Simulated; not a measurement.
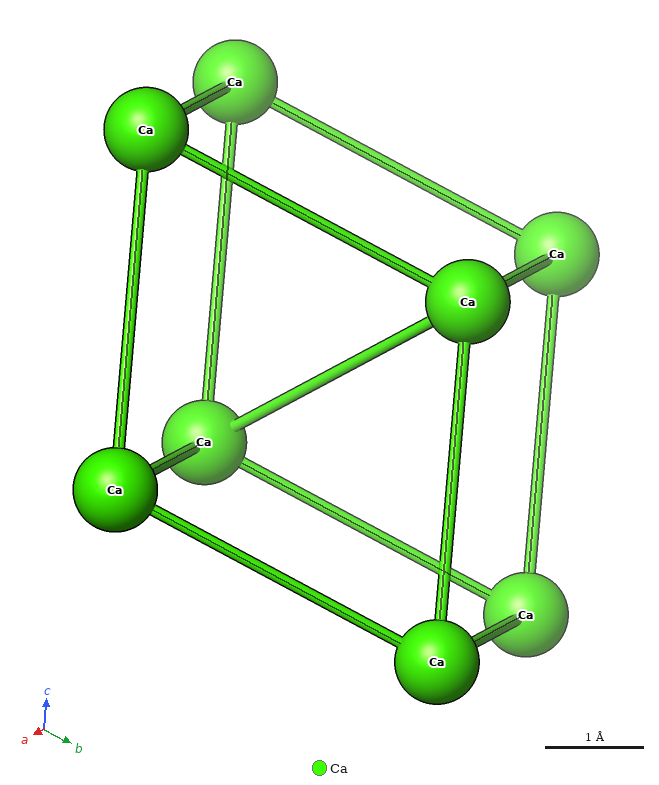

Ball-and-stick drawing of the structure, looking slightly off an axis. The parallelepiped is the simulation cell.

The input file of the run:
```yaml
crystal:
  lattice:
    - [-2.1728, 2.1728, 2.24]
    - [2.1728, -2.1728, 2.24]
    - [2.1728, 2.1728, -2.24]
  atoms:
    - { symbol: Ca, position: [0.0, 0.0, 0.0] }
basis:
  ecutwfc: 500
kpoints:
  mp_grid: { grid: [16, 16, 16] }
hamiltonian:
  xc: r2scan
scf:
  occupations: { method: gaussian, width: 0.15 }
output:
  forces: true
  stress: true
  eigenvalues: true
  write_density: true
  write_potential: true
  elf: true
  volumetric_format: npy
```
Run as:
```sh
dft run input.yaml --threads 1 --pin off --max-ram 2560MiB --backend cpu --events-out ev --progress --plain --runs-dir out
```

Method used: unnamed code, DFT r2SCAN, scalar-relativistic, plane waves, PAW. It ran with an energy cutoff of 500 eV, the zone sampled with 16×16×16 points, Gaussian smearing of 0.15 eV, no spin polarisation.

**Classify it as metallic or gapped, with the value.**

No gap: in this calculation bands cross the Fermi level.

**Is the cell compressed or stretched against its equilibrium volume?**

The computed pressure is 0.4 GPa (compressed: it would expand).

Origin of the cell: a measured structure from the Crystallography Open Database. The cell was then strained or its atoms displaced on purpose. It was the input of a calculation with the program.

Time and hardware: the r2SCAN single point behind this took 20 s of wall time on one thread of Arm Neoverse V1, with a peak memory of 0.53 GiB. The host was shared, and the program was a development build.
